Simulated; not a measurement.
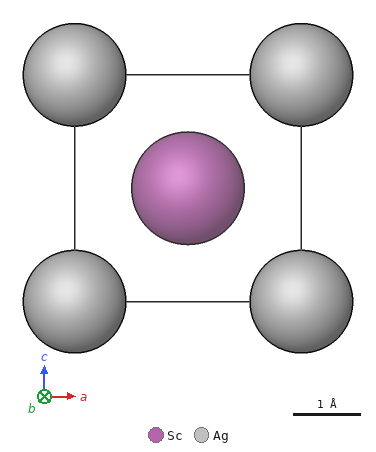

A crystal of ScAg (set up in Pm-3m), before the relaxation. Style: spheres-only. Shown: the cell of the calculation, along the b axis.

Method: DFT PBE+D3(BJ), scalar-relativistic, plane waves, PAW.

Input
```yaml
crystal:
  lattice:
    - [3.42110252, 0.0, 0.0]
    - [0.0, 3.42110252, 0.0]
    - [0.0, 0.0, 3.42110252]
  atoms:
    - { symbol: Sc, position: [0.5, 0.5, 0.5] }
    - { symbol: Ag, position: [0.0, 0.0, 0.0] }
basis:
  ecutwfc: 420
kpoints:
  mp_grid: { grid: [16, 16, 16] }
hamiltonian:
  xc: pbe
  dispersion: d3bj
scf:
  occupations: { method: gaussian, width: 0.1 }
output:
  forces: true
  stress: true
  eigenvalues: true
  write_density: true
  write_potential: true
  elf: true
  volumetric_format: npy
relax:
  adjacent_minimum: "off"
  f_tol: 0.01
  max_steps: 80
  cell: { stress_tol: 0.05 }
```

Run as
```bash
dft run input.yaml --threads 1 --pin off --max-ram 2048MiB --backend cpu --events-out ev --progress --plain --runs-dir out
```

Q: What does the optimiser find from here?

A: The atoms keep their places relative to the cell (all moves are under 0.005 Å). The volume changes by −3.3 %, with a = b = c 3.421 → 3.383 Å (−1.1 %). Near-neighbour distances that change, for instance: Sc1–Sc1 3.421 → 3.383 Å, Sc1–Ag2 2.963 → 2.930 Å. The space group stays Pm-3m (No. 221). The energy falls by 11.8 meV per cell of the calculation in 3 accepted moves (4 points after the start). All forces vanish by symmetry, so only the cell relaxes. The pressure goes from −2.81 to 0.00 GPa. The SCF was repeated once at an unchanged geometry on a basis and grid sized afresh for the cell, which shifted the energy by 0.4 meV per cell of the calculation at most.

Step by step:

```
step  E − E(0), meV/atom  pressure, GPa  volume, Å³/atom                      note
   0                0.00          -2.81           20.020                          
   1               -1.65           2.78           18.820                          
   2               -6.07          -0.15           19.398                          
   3               -6.10           0.00           19.366                          
   4               -5.91           0.00           19.366  same geometry, new basis
```

The end point in the same view:

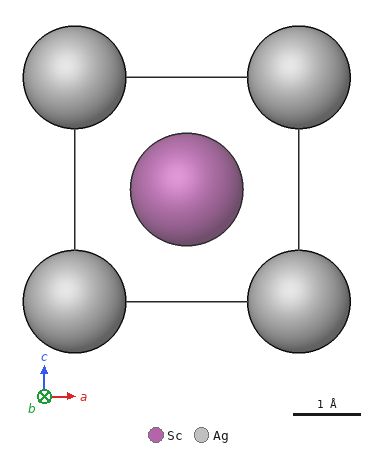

The PBE+D3(BJ) cell relaxation behind this (2 atoms in its input) took 27 s on one thread of Arm Neoverse V2, with a peak memory of 0.41 GiB. The host was shared, and the program was a development build.
